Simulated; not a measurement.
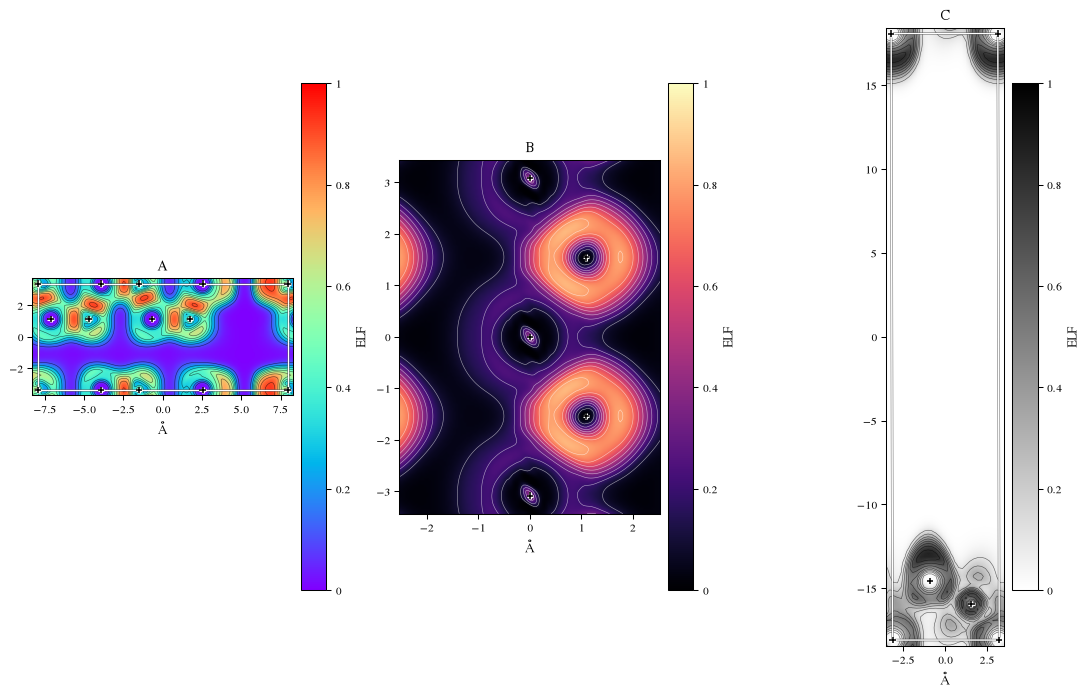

The ELF of 3 systems, each on a plane through atoms (crosses mark nuclei in the plane).

Method: DFT LDA, scalar-relativistic, plane waves, PAW.

System 1: GaN, the (011) plane of the conventional cell. Space group F-43m; a generated structure, not necessarily the stable one; changed on purpose from its base cell (volume × 0.940 of the coarse rest volume); computed pressure about 14 GPa in this cell.

System 2: Te2Mo, the (010) plane of the conventional cell. Space group P2₁/m; a cell that goes back to a database of computed crystals (as listed there, or changed since), not necessarily the ambient phase; not relaxed (largest force 0.5 eV/Å); computed without spin polarisation.

```cif
data_structure
_symmetry_space_group_name_H-M 'P 1'
_symmetry_Int_Tables_number 1
_cell_length_a 6.3616
_cell_length_b 3.4804
_cell_length_c 36.1760
_cell_angle_alpha 90.000
_cell_angle_beta 90.136
_cell_angle_gamma 90.000
_cell_volume 800.97
loop_
_atom_site_label
_atom_site_type_symbol
_atom_site_fract_x
_atom_site_fract_y
_atom_site_fract_z
_atom_site_occupancy
Te1 Te 0.07915 0.75000 0.44347 1
Te2 Te 0.92085 0.25000 0.55653 1
Te3 Te 0.57075 0.25000 0.45930 1
Te4 Te 0.42925 0.75000 0.54070 1
Mo1 Mo 0.81865 0.75000 0.50253 1
Mo2 Mo 0.18135 0.25000 0.49747 1
```

System 3: SiGe, the (110) plane of the conventional cell. Space group P3m1; a cell that goes back to a database of computed crystals (as listed there, or changed since), not necessarily the ambient phase; not relaxed (largest force 0.5 eV/Å).

```
CELL_PARAMETERS angstrom
3.90445 0.00000 0.00000
-1.95223 3.38135 0.00000
0.00000 0.00000 15.90157
ATOMIC_POSITIONS crystal
Si 0.66667 0.33333 0.07590
Si 0.66667 0.33333 0.48157
Si 0.33333 0.66667 0.68441
Si 0.33333 0.66667 0.27874
Ge 0.66667 0.33333 0.73544
Ge 0.66667 0.33333 0.32977
Ge 0.33333 0.66667 0.53260
Ge 0.33333 0.66667 0.12693
```

> Match each panel to its system.

Panel A is system 3, SiGe: the plane holds Si and Ge. Si–Ge (2.40 Å): the ELF peaks at about 0.90 between the atoms. Panel B is system 1, GaN: the plane holds Ga and N. Ga–N (1.89 Å): the ELF peaks at about 0.85 in the valence shell of N, 0.6 Å from its nucleus, and is about 0.50 at the midpoint. Panel C is system 2, Te2Mo: the plane holds Te and Mo. Te–Mo (2.71 Å): the ELF is about 0.45 at the midpoint.

Timing: 3 timed runs behind this (LDA single point; inputs of 2 to 8 atoms) needed 2 to 81 s of wall time each, on 1 to 2 threads of Arm Neoverse V2 or Intel Xeon 6975P-C (Granite Rapids). Launch command of the longest: `dft run input.yaml --threads 1 --pin off --max-ram 2560MiB --backend cpu --events-out ev --progress --plain --runs-dir out`. The hosts were shared, and the program was a development build.
